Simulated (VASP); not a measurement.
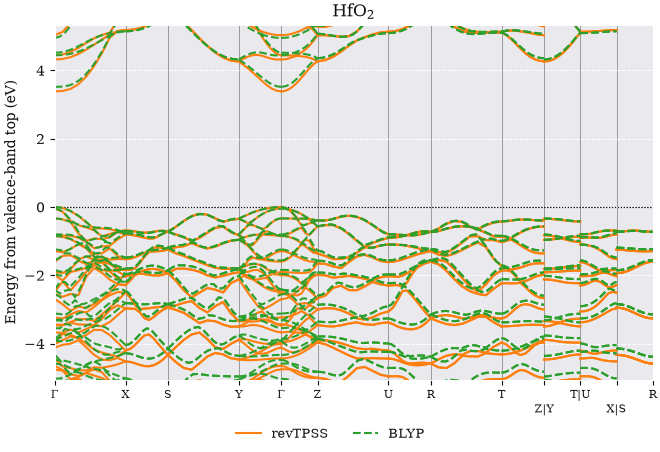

Band structures of HfO$_{2}$, space group Pnma, 12 atoms in the cell (a = 5.56 Å, b = 3.33 Å, c = 6.50 Å, α = 90.00°, β = 90.00°, γ = 90.00°), by two methods on the same cell. Each is counted from its own valence-band top.

Q: How do the methods compare?

A: revTPSS gives a gap of 3.38 eV along the path and BLYP gives a gap of 3.52 eV along the path.

Settings. revTPSS: VASP PAW PBE potentials, release 64 (Hf_pv, O), no spin polarisation, no spin-orbit coupling, 4×6×3 k mesh, 520 eV cutoff, Fermi-Dirac smearing of 0.05 eV (VASP 6.6.1). BLYP: VASP PAW PBE potentials, release 64 (Hf_pv, O), no spin polarisation, no spin-orbit coupling, 5×8×4 k mesh, 520 eV cutoff, Fermi-Dirac smearing of 0.05 eV (VASP).

In reduced coordinates of the cell that was run, X is (0, −0.5, 0), S is (−0.5, −0.5, 0), Y is (−0.5, 0, 0), Z is (0, 0, −0.5), U is (0, −0.5, −0.5), R is (−0.5, −0.5, −0.5) and T is (−0.5, 0, −0.5). The cell is at 8 GPa in BLYP and −5 GPa in revTPSS. The PAW data sets were made with another functional. Spin-orbit coupling is left out, which matters for Hf. LDA, GGA and most meta-GGA functionals understate gaps. The usual form of HfO2 is monoclinic.

Wall times with 12 atoms in the input: BLYP band structure, 13 min on one MPI rank of Intel Xeon 6975P-C (Granite Rapids); revTPSS band structure, 35 min on one MPI rank of Intel Xeon Platinum 8488C (Sapphire Rapids). Launch command: `mpirun -np 1 vasp_std > vasp.out`. This isn't a like-for-like benchmark. The hosts were shared with other jobs, which can slow a run.
